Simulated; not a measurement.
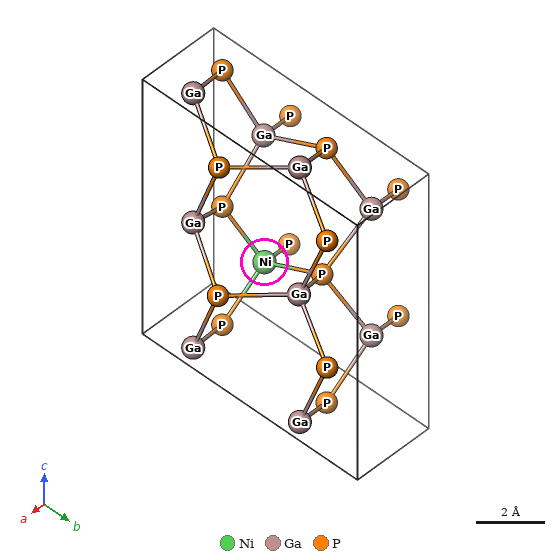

The structure above is drawn in ball-and-stick style and viewed slightly off an axis. Lines trace the edges of the supercell. The host is GaP, in a cell of 16 sites, and the cell is neutral. A ring marks the defect's site.

**What kind of defect was put in?**

Nickel on a gallium site (a substitutional impurity). It is bonded to four P in a tetrahedral arrangement at about 2.2 Å.

Electronic-structure method: DFT PBE, scalar-relativistic, plane waves, PAW. Parameters: cutoff 420 eV, 2×2×2 k-points, Gaussian smearing of 0.01 eV, collinear spins.

**Does the cell have a net magnetic moment?**

Yes, a net moment of 0.3 μB per cell in this solution.

The atoms were relaxed in the host's cell with the program, DFT PBE, scalar-relativistic, plane waves, PAW.

Timing: a run of the PBE relaxation behind this (16 atoms in its input) took 47 s of wall time on 4 threads of Arm Neoverse V1, with a peak memory of 1 GiB. The machine was shared, so the time is rough. The program was a development build.
